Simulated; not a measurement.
**Energy of ZrO along an even scaling of the cell**

System: ZrO (Fm-3m, 2 atoms in the cell).
Method: Kohn-Sham DFT of a periodic cell, PBE, built-in PAW, no spin polarisation.

The 5 runs differ only in the geometry, by an even scaling of the cell at fixed fractional positions. The structure derives from an entry of the Crystallography Open Database.

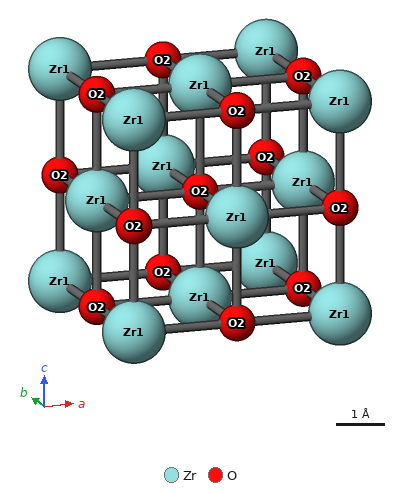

Figure 1. The structure of run 3 (ball-and-stick view of the cell 4 times as large as that of the calculation, set on its symmetry axes, seen slightly off an axis; atoms are numbered from 1 in the order of the input).

## Input of run 3
```yaml
crystal:
  lattice:
    - [0.0, 2.31, 2.31]
    - [2.31, 0.0, 2.31]
    - [2.31, 2.31, 0.0]
  atoms:
    - { symbol: Zr, position: [0.0, 0.0, 0.0] }
    - { symbol: O, position: [0.5, 0.5, 0.5] }
hamiltonian:
  xc: pbe
  pseudopotentials: { kind: paw }
kpoints:
  mp_grid: { grid: [10, 10, 10] }
scf:
  occupations: { method: fermi_dirac, width: 0.05 }
output:
  forces: true
  stress: true
  eigenvalues: true
```

Command:
```bash
dft run input.yaml --threads 1 --pin off --max-ram 2560MiB --backend cpu --events-out ev --progress --plain --runs-dir out
```

Lattice vectors (Å) and fractional positions of run 3:
```
   0.000000    2.310000    2.310000
   2.310000    0.000000    2.310000
   2.310000    2.310000    0.000000
Zr  0.000000  0.000000  0.000000
O   0.500000  0.500000  0.500000
```

Run 2 differs from it as follows:
```diff
-    - [0.0, 2.31, 2.31]
-    - [2.31, 0.0, 2.31]
-    - [2.31, 2.31, 0.0]
+    - [0.0, 2.2944961772, 2.2944961772]
+    - [2.2944961772, 0.0, 2.2944961772]
+    - [2.2944961772, 2.2944961772, 0.0]
```

## Results, with one run withheld

```tsv
run	volume per atom (Å³)	free energy per atom, from the lowest run given (meV)	pressure (GPa)
1	11.587	14.94	9.87
2	12.080	?	?
3	12.326	0.00	−2.99
4	12.819	20.12	−9.77
5	13.066	37.24	−12.45
```

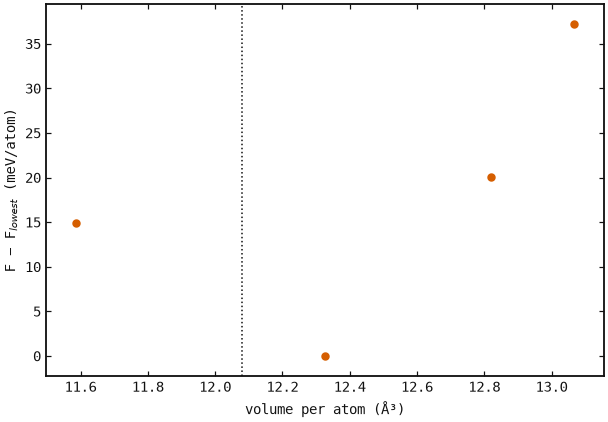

Figure 2. Free energy per atom of the runs given; the dotted line marks run 2.

What should run 2 give?

A quadratic polynomial in V^(−2/3) (the Birch–Murnaghan form), fitted to the 4 runs given, misses them by at most 0.12 meV per atom. With x = V^(−2/3) − 0.18638 Å⁻², it reads F = 2.4476 − 2808.9 x + 4.7228e+05 x² (meV per atom). At run 2 it gives −1.57 meV per atom, and the run itself gives −1.53. The slope of the fit gives a pressure −dF/dV of 0.93 GPa there, and the run prints 1.06 GPa. The two needn't agree exactly: the fit is approximate, and the printed stress carries an error of its own. The fit has its minimum at 12.136 Å³ per atom, where V d²F/dV² gives 199 GPa: the bulk modulus at this level, since symmetry fixes the shape and the positions.

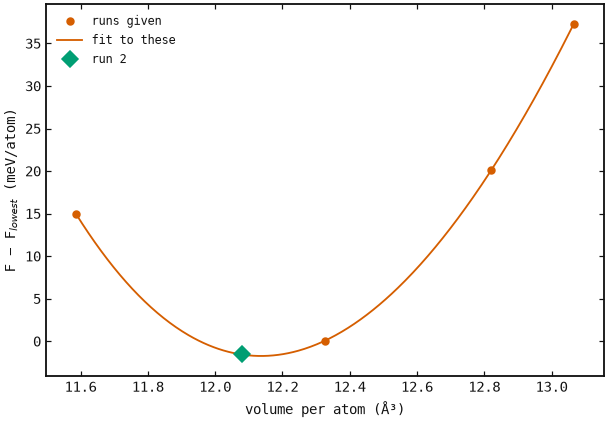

Figure 3. The fit and the withheld run.

## Output, shortened to warnings, some set-up lines, iterations and results (run 2)
```
Basis set: ecut = 420 eV, 459 PW (Γ), exchange–correlation on 48×48×48 points (8 copies of the dense FFT grid, shifted against one another)
Symmetry: 48 space group operations
k-points: 47 of 1000
Initial density: superposition of atomic densities (neutral atoms: chi_scale 0, normalization atom), corrected by the library's trained network
[...]
SCF iter   1: F=—  HF=-4753.328892 eV  |F-HF|=—  |Δ(HF+E_count)|=         —  Δρ=5.23e-3  dr2=6.37e-3  ethr=1.77e-3  ⟨swp⟩=5.1  Hψ=2987  notcnv=0
SCF iter   2: F=—  HF=-4753.327945 eV  |F-HF|=—  |Δ(HF+E_count)|=   9.46e-4  Δρ=3.11e-3  dr2=2.59e-3  ethr=3.54e-5  ⟨swp⟩=1.1  Hψ=995  notcnv=0
SCF iter   3: F=—  HF=-4753.327515 eV  |F-HF|=—  |Δ(HF+E_count)|=   4.30e-4  Δρ=5.71e-4  dr2=6.09e-5  ethr=1.44e-5  ⟨swp⟩=2.1  Hψ=751  notcnv=0
SCF iter   4: F=—  HF=-4753.327485 eV  |F-HF|=—  |Δ(HF+E_count)|=   3.02e-5  Δρ=1.17e-4  dr2=1.43e-6  ethr=3.38e-7  ⟨swp⟩=2.0  Hψ=1020  notcnv=0
SCF iter   5: F=—  HF=-4753.327486 eV  |F-HF|=—  |Δ(HF+E_count)|=   6.59e-7  Δρ=2.81e-5  dr2=1.10e-7  ethr=7.94e-9  ⟨swp⟩=2.3  Hψ=1037  notcnv=0
SCF iter   6: F=-4753.327486 eV  HF=-4753.327486 eV  |F-HF|=2.32e-9  |Δ(HF+E_count)|=   7.71e-9  Δρ=4.92e-6  dr2=3.72e-9  ethr=5.56e-10  ⟨swp⟩=4.0  Hψ=1802  notcnv=0
SCF 1 converged in 6 iterations: F = -4753.327486 eV  dr2 = 3.72e-9
SCF converged after 6 iterations
Free energy (F): -4753.327486 eV
Harris-Foulkes:  -4753.327486 eV  (|F-HF|=2.32e-9)
Internal energy: -4753.321216 eV  (E = F + TS)
E sigma→0 (E₀):  -4753.324351 eV
Entropy (-TS):   -0.006270 eV (-3.135 meV/atom)
Fermi energy:    18.364758 eV
--- Per-component energies (eV) ---
  E_band       = -28.776399
  E_kinetic    = 513.461485
  E_local      = -741.776920  (includes V_loc(G=0)·N_el)
  E_nonlocal   = 127.636603
  E_hartree    = 237.794488
  E_xc         = -237.420185
  E_vxc        = -287.917298  (∫ρ·V_xc dr)
  E_paw        = -3112.018094  (= ΣΔE_a)
  E_vpaw       = -115.770102  (= ΣTr[D̂ρ^β])
  E_aug_tail   = 0.002492  (compensation charges beyond the density's cutoff)
  E_ewald      = -1541.001085
  E_smearing   = -0.006270  (= −TS)
  E_closure    = 0.000000  (closes the sum)
  Σ components = -4753.327486   (vs F -4753.327486, Δ=0.00e0)
--- Forces (eV/Å), atoms counted from 1 ---
  atom   1  Zr    -0.00000000     0.00000000    -0.00000000
  atom   2  O      0.00000000    -0.00000000     0.00000000
  max |Σ_I F_I| component: 1.11e-29 eV/Å
--- Stress (GPa, compression-positive) ---
        1.061189      -0.000000      -0.000000
       -0.000000       1.061189       0.000000
       -0.000000       0.000000       1.061189
  P = ⅓ Tr σ = 1.0612 GPa (10.612 kbar)
```

Run times: 5 timed runs behind this (PBE single point; inputs of 2 atoms) took 0.68 to 0.92 s of wall time each (median 0.85 s), on one thread of Intel Xeon 6975P-C (Granite Rapids). The hosts were shared, and the program was a development build.
